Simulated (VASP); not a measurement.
**ScS: geometry relaxation (part 1 of 2)**

ScS (Fm-3m, 2 atoms in the cell), computed with Kohn-Sham DFT of a periodic cell, PBEsol, VASP PAW PBE potentials, recommended, no spin polarisation (VASP 6.6.1).

The structure derives from an entry of the Crystallography Open Database.

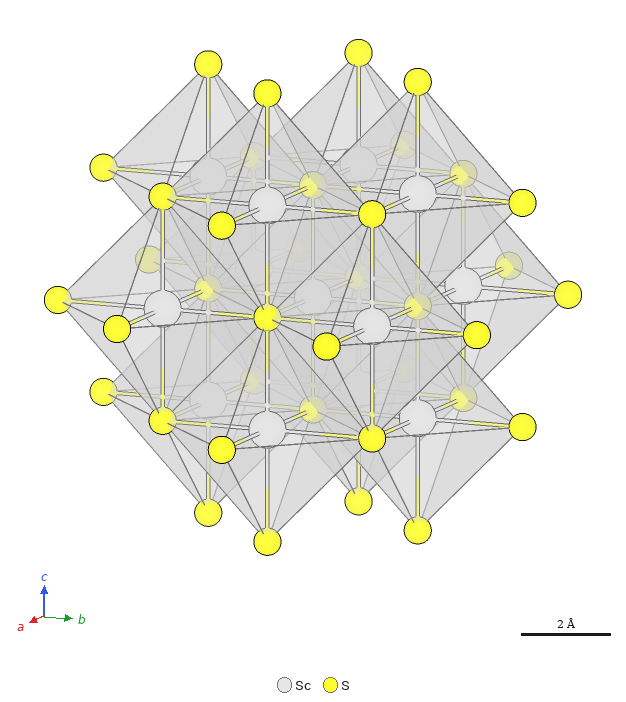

Fig. 1: The input geometry (polyhedral view of the cell 4 times as large as that of the calculation, set on its symmetry axes, seen slightly off an axis; polyhedra are completed across the faces of the cell). An atom can appear more than once, as a periodic image.

### INCAR
```
SYSTEM = ScS
ALGO     = Normal         ! electronic algorithm
AMIX     = 0.2          
EDIFF    = 1E-7           ! SCF threshold, eV
EDIFFG   = -0.002         ! ionic threshold
ENCUT    = 520            ! plane-wave cutoff, eV
GGA      = PS             ! functional
IBRION   = 2              ! ionic algorithm
ISIF     = 3              ! what is computed and relaxed
ISMEAR   = 0              ! smearing method
LASPH    = .TRUE.         ! aspherical terms in the spheres
LCHARG   = .FALSE.        ! write CHGCAR
LREAL    = .FALSE.        ! projectors in reciprocal space
LWAVE    = .FALSE.        ! write WAVECAR
NELM     = 60             ! most SCF steps
NSW      = 80             ! ionic steps
PREC     = Accurate       ! precision mode
SIGMA    = 0.1            ! smearing width, eV
```

### KPOINTS
```
k-points
0
G
  14 14 14
  0 0 0
```

### POSCAR
```
ScS
1.0
    0.0000000000      2.5830000000      2.5830000000
    2.5830000000      0.0000000000      2.5830000000
    2.5830000000      2.5830000000      0.0000000000
Sc S
1 1
Direct
    0.5000000000      0.5000000000      0.5000000000
    0.0000000000      0.0000000000      0.0000000000
```

Run as:
```bash
cat potpaw_PBE.64/Sc_sv/POTCAR potpaw_PBE.64/S/POTCAR > POTCAR
mpirun -np 1 vasp_std > vasp.out
```

### OSZICAR
```
N       E                     dE             d eps       ncg     rms          rms(c)
DAV:   1     0.179499050113E+03    0.17950E+03   -0.83704E+03  2520   0.141E+03
DAV:   2    -0.408149308260E+01   -0.18358E+03   -0.17842E+03  2720   0.464E+02
DAV:   3    -0.160411461740E+02   -0.11960E+02   -0.11585E+02  4060   0.115E+02
DAV:   4    -0.163801561113E+02   -0.33901E+00   -0.33308E+00  3804   0.147E+01
DAV:   5    -0.163874434560E+02   -0.72873E-02   -0.71483E-02  3372   0.192E+00    0.997E+00
DAV:   6    -0.154479008616E+02    0.93954E+00   -0.11877E+00  4104   0.145E+01    0.712E+00
DAV:   7    -0.149904603053E+02    0.45744E+00   -0.28218E+00  4128   0.215E+01    0.315E+00
DAV:   8    -0.150650749729E+02   -0.74615E-01   -0.94383E-01  4072   0.133E+01    0.224E+00
DAV:   9    -0.149659346286E+02    0.99140E-01   -0.43854E-01  4048   0.883E+00    0.248E-01
DAV:  10    -0.149662807160E+02   -0.34609E-03   -0.49798E-03  3312   0.586E-01    0.165E-01
DAV:  11    -0.149662852141E+02   -0.44981E-05   -0.34190E-04  3988   0.191E-01    0.718E-02
DAV:  12    -0.149662643661E+02    0.20848E-04   -0.49299E-05  4080   0.108E-01    0.419E-02
DAV:  13    -0.149662584954E+02    0.58707E-05   -0.29909E-05  4044   0.834E-02    0.431E-03
DAV:  14    -0.149662584684E+02    0.27006E-07   -0.42641E-07  3064   0.694E-03
   1 F= -.14966258E+02 E0= -.14962828E+02  d E =-.149663E+02
       N       E                     dE             d eps       ncg     rms          rms(c)
DAV:   1    -0.149859420403E+02   -0.19684E-01   -0.59050E-01  2912   0.122E+01    0.113E+00
DAV:   2    -0.149754812598E+02    0.10461E-01   -0.13389E-02  3680   0.189E+00    0.764E-01
DAV:   3    -0.149669755984E+02    0.85057E-02   -0.30839E-02  3668   0.277E+00    0.153E-01
DAV:   4    -0.149667277493E+02    0.24785E-03   -0.52423E-04  3836   0.255E-01    0.135E-01
DAV:   5    -0.149665970160E+02    0.13073E-03   -0.51452E-04  3120   0.157E-01    0.110E-01
DAV:   6    -0.149665981177E+02   -0.11017E-05   -0.43353E-05  3732   0.775E-02    0.224E-02
DAV:   7    -0.149665986514E+02   -0.53379E-06   -0.39462E-06  3228   0.180E-02    0.863E-03
DAV:   8    -0.149665984293E+02    0.22219E-06   -0.44397E-07  3340   0.589E-03    0.802E-03
DAV:   9    -0.149665983367E+02    0.92539E-07   -0.18837E-08  1696   0.191E-03
   2 F= -.14966598E+02 E0= -.14963201E+02  d E =-.339868E-03
       N       E                     dE             d eps       ncg     rms          rms(c)
DAV:   1    -0.149702141083E+02   -0.36157E-02   -0.10061E-01  2904   0.503E+00    0.461E-01
DAV:   2    -0.149684326401E+02    0.17815E-02   -0.22890E-03  3664   0.777E-01    0.312E-01
DAV:   3    -0.149670058238E+02    0.14268E-02   -0.51480E-03  3704   0.113E+00    0.600E-02
DAV:   4    -0.149669582390E+02    0.47585E-04   -0.92168E-05  3716   0.100E-01    0.528E-02
DAV:   5    -0.149669340076E+02    0.24231E-04   -0.85668E-05  3128   0.636E-02    0.436E-02
DAV:   6    -0.149669300910E+02    0.39166E-05   -0.77841E-06  3588   0.315E-02    0.991E-03
DAV:   7    -0.149669292874E+02    0.80358E-06   -0.78417E-07  3176   0.792E-03    0.373E-03
DAV:   8    -0.149669293389E+02   -0.51526E-07   -0.41268E-08  1612   0.296E-03
   3 F= -.14966929E+02 E0= -.14963518E+02  d E =-.670871E-03
```

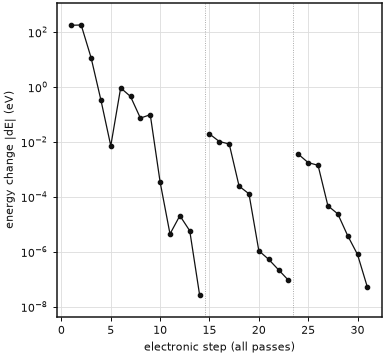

Fig. 2: Convergence of the self-consistent field: energy change |dE| against the electronic step. Each stretch between dotted lines is the SCF of one geometry step of a relaxation. The 3 ionic steps take 8 to 14 electronic steps each. The density is held fixed in the first few steps, and dE rises again when its update begins.

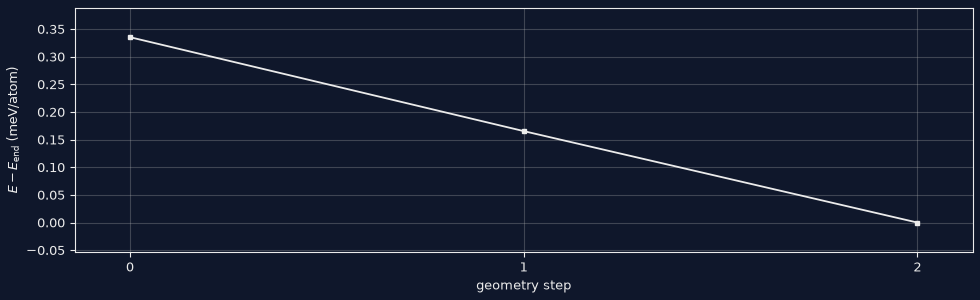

Fig. 3: Progress of the relaxation, step by step (steps are counted from 0). The energy falls by 0.3 meV per atom in 2 geometry steps. All forces vanish by symmetry, so only the cell relaxes. No atom moves by more than 0.005 Å relative to the cell. The volume changes by −0.8 %, with a = b = c 5.166 → 5.153 Å (−0.3 %). Among the contacts that change: Sc1–S2 2.583 → 2.576 Å. The space group stays Fm-3m (No. 225). (Atoms are counted from 1 in the order of the input.)

### Parts of OUTCAR
```
SYSTEM = ScS
   AMIX = 0.2
   EDIFF = 1E-7
   EDIFFG = -0.002
   ENCUT = 520
   GGA = PS
   IBRION = 2
   ISIF = 3
   ISMEAR = 0
   LASPH = .TRUE.
   LREAL = .FALSE.
   NELM = 60
   NSW = 80
   PREC = Accurate

 ion  position               nearest neighbor table
   1  0.500  0.500  0.500-   2 2.58   2 2.58   2 2.58   2 2.58   2 2.58   2 2.58
   2  0.000  0.000  0.000-   1 2.58   1 2.58   1 2.58   1 2.58   1 2.58   1 2.58

  LATTYP: Found a face centered cubic cell.
 ALAT       =     5.1660000000

  Lattice vectors:

 A1 = (   0.0000000000,   2.5830000000,   2.5830000000)
 A2 = (   2.5830000000,   0.0000000000,   2.5830000000)
 A3 = (   2.5830000000,   2.5830000000,   0.0000000000)

Analysis of symmetry for initial positions (statically):
=====================================================================
 Subroutine PRICEL returns:
 Original cell was already a primitive cell.

 Routine SETGRP: Setting up the symmetry group for a
 face centered cubic supercell.

 Subroutine GETGRP returns: Found 48 space group operations
 (whereof 48 operations were pure point group operations)
 out of a pool of 48 trial point group operations.

The static configuration has the point symmetry O_h .

Analysis of symmetry for dynamics (positions and initial velocities):
=====================================================================
 Subroutine PRICEL returns:
 Original cell was already a primitive cell.

 Routine SETGRP: Setting up the symmetry group for a
 face centered cubic supercell.

 Subroutine GETGRP returns: Found 48 space group operations
 (whereof 48 operations were pure point group operations)
 out of a pool of 48 trial point group operations.

The dynamic configuration has the point symmetry O_h .

 Subroutine INISYM returns: Found 48 space group operations
 (whereof 48 operations are pure point group operations),
 and found     1 'primitive' translations

----------------------------------------------------------------------------------------

                                     Primitive cell

  volume of cell :      34.4670

  direct lattice vectors                    reciprocal lattice vectors
     0.000000000  2.583000000  2.583000000    -0.193573364  0.193573364  0.193573364
     2.583000000  0.000000000  2.583000000     0.193573364 -0.193573364  0.193573364
     2.583000000  2.583000000  0.000000000     0.193573364  0.193573364 -0.193573364

  length of vectors
     3.652913632  3.652913632  3.652913632     0.335278902  0.335278902  0.335278902

  position of ions in fractional coordinates (direct lattice)
     0.500000000  0.500000000  0.500000000
     0.000000000  0.000000000  0.000000000

  ion indices of the primitive-cell ions
   primitive index   ion index
                 1           1
                 2           2

----------------------------------------------------------------------------------------

 KPOINTS: k-points

Automatic generation of k-mesh.
 Grid dimensions read from file:
 generate k-points for:   14   14   14

 Generating k-lattice:

  Cartesian coordinates                     Fractional coordinates (reciprocal lattice)
    -0.013826669  0.013826669  0.013826669     0.071428571  0.000000000  0.000000000
     0.013826669 -0.013826669  0.013826669     0.000000000  0.071428571  0.000000000
     0.013826669  0.013826669 -0.013826669     0.000000000  0.000000000  0.071428571

  Length of vectors
     0.023948493  0.023948493  0.023948493

  Shift w.r.t. Gamma in fractional coordinates (k-lattice)
     0.000000000  0.000000000  0.000000000

 Subroutine IBZKPT returns following result:
 ===========================================

 Found    104 irreducible k-points:

 Following reciprocal coordinates:
            Coordinates               Weight
  0.000000  0.000000  0.000000      1.000000
  0.071429  0.000000  0.000000      8.000000
  0.142857  0.000000  0.000000      8.000000
  0.214286  0.000000  0.000000      8.000000
  0.285714  0.000000  0.000000      8.000000
  0.357143  0.000000  0.000000      8.000000
  0.428571  0.000000  0.000000      8.000000
  0.500000  0.000000  0.000000      4.000000
  0.071429  0.071429  0.000000      6.000000
  0.142857  0.071429  0.000000     24.000000
  0.214286  0.071429  0.000000     24.000000
  0.285714  0.071429  0.000000     24.000000
  0.357143  0.071429  0.000000     24.000000
  0.428571  0.071429  0.000000     24.000000
  0.500000  0.071429  0.000000     24.000000
 -0.428571  0.071429  0.000000     24.000000
 -0.357143  0.071429  0.000000     24.000000
 -0.285714  0.071429  0.000000     24.000000
 -0.214286  0.071429  0.000000     24.000000
 -0.142857  0.071429  0.000000     24.000000
 -0.071429  0.071429  0.000000     12.000000
  0.142857  0.142857  0.000000      6.000000
  0.214286  0.142857  0.000000     24.000000
  0.285714  0.142857  0.000000     24.000000
 [... further k-points ...]
   k-points           NKPTS =    104   k-points in BZ     NKDIM =    104   number of bands    NBANDS=     12
   number of dos      NEDOS =    301   number of ions     NIONS =      2
   total plane-waves  NPLWV =  21952
   dimension x,y,z NGX =    28 NGY =   28 NGZ =   28
   dimension x,y,z NGXF=    56 NGYF=   56 NGZF=   56
   ions per type =               1   1
   NGX,Y,Z   is equivalent  to a cutoff of  12.74, 12.74, 12.74 a.u.
   NGXF,Y,Z  is equivalent  to a cutoff of  25.49, 25.49, 25.49 a.u.
 SYSTEM =  ScS
   PREC   = accura    normal or accurate (medium, high low for compatibility)
   ISTART =      0    job   : 0-new  1-cont  2-samecut
   ICHARG =      2    charge: 1-file 2-atom 10-const
   ISPIN  =      1    spin polarized calculation?
   LNONCOLLINEAR =      F non collinear calculations
   LSORBIT =      F    spin-orbit coupling
   LASPH  =      T    aspherical Exc in radial PAW
   ENCUT  =  520.0 eV  38.22 Ry    6.18 a.u.   6.79  6.79  6.79*2*pi/ulx,y,z
   NELM   =     60;   NELMIN=  2; NELMDL= -5     # of ELM steps
   EDIFF  = 0.1E-06   stopping-criterion for ELM
   LREAL  =      F    real-space projection
   EDIFFG = -.2E-02   stopping-criterion for IOM
   NSW    =     80    number of steps for IOM
   IBRION =      2    ionic relax: 0-MD 1-quasi-New 2-CG
   NFREE  =      1    steps in history (QN), initial steepest desc. (CG)
   ISIF   =      3    stress and relaxation
   ISYM   =      2    0-nonsym 1-usesym 2-fastsym
   POTIM  = 0.5000    time-step for ionic-motion
   TEBEG  =    0.0;   TEEND  =   0.0 temperature during run
   PSTRESS=    0.0 pullay stress
   NELECT =      17.0000    total number of electrons
   NUPDOWN=      -1.0000    fix difference up-down
   EMIN   =  10.00;   EMAX   =-10.00  energy-range for DOS
   EFERMI =   0.00;   METHOD = LEGACY
   ISMEAR =     0;   SIGMA  =   0.10  broadening in eV -4-tet -1-fermi 0-gaus
   EFERMI_NEDOS =   21; number of points for ismear=-14 and -15
   IALGO  =     38    algorithm
   IMIX   =      4    mixing-type and parameters
     AMIX     =   0.20;   BMIX     =  1.00
     AMIX_MAG =   0.80;   BMIX_MAG =  1.00
  volume/ion in A,a.u.               =      17.23       116.30
  Fermi-wavevector in a.u.,A,eV,Ry     =   1.293471  2.444306 22.763465  1.673068
  Thomas-Fermi vector in A             =   2.425115
   LORBIT       =      0    0 simple, 1 ext, 2 COOP (PROOUT), +10 PAW based schemes
   GGA     = PS    functional components
   LHFCALC =     F    Hartree Fock is set to
   AEXX    =    0.0000 exact exchange contribution
```

Run time: the PBEsol cell relaxation behind this (2 atoms in its input) took 71 s on one MPI rank of Intel Xeon Platinum 8488C (Sapphire Rapids). The host was shared with other jobs.
